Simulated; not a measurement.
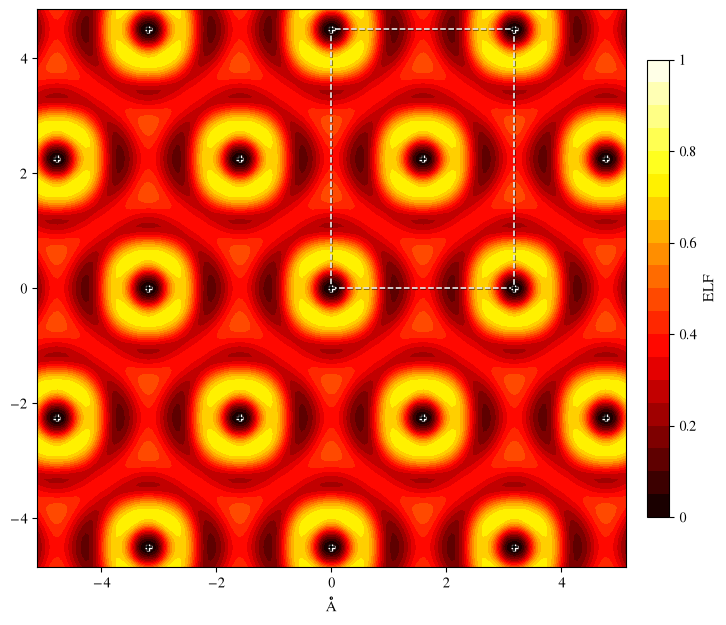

The ELF on a plane through atoms (crosses mark nuclei in the plane).

All numbers below come from DFT PBE, scalar-relativistic, plane waves, PAW.

Candidates:
A. W, a = 3.18 Å, b = 3.18 Å, c = 3.18 Å, α = 90.00°, β = 90.00°, γ = 90.00°. Space group Im-3m.
B. Pt, a = 2.81 Å, b = 2.81 Å, c = 14.25 Å, α = 90.00°, β = 90.00°, γ = 120.00°. Space group P-3m1; not relaxed (largest force 1.1 eV/Å); computed pressure about −4 GPa in this cell.
C. BiTe, a = 6.50 Å, b = 6.50 Å, c = 6.50 Å, α = 90.00°, β = 90.00°, γ = 90.00°. Space group Fm-3m; computed without spin polarisation.

> Which candidate gave the map?

Candidate A: W on the (101) plane of the conventional cell, which holds W. W–W (2.76 Å): the ELF is about 0.40 at the midpoint.

Cost: 3 timed runs behind this took 2.5 to 50 s of wall time each, on 2 to 4 threads of AMD EPYC 9R45 (Zen 5) or Arm Neoverse V2. The hosts were shared, so the times are rough. The program was a development build.
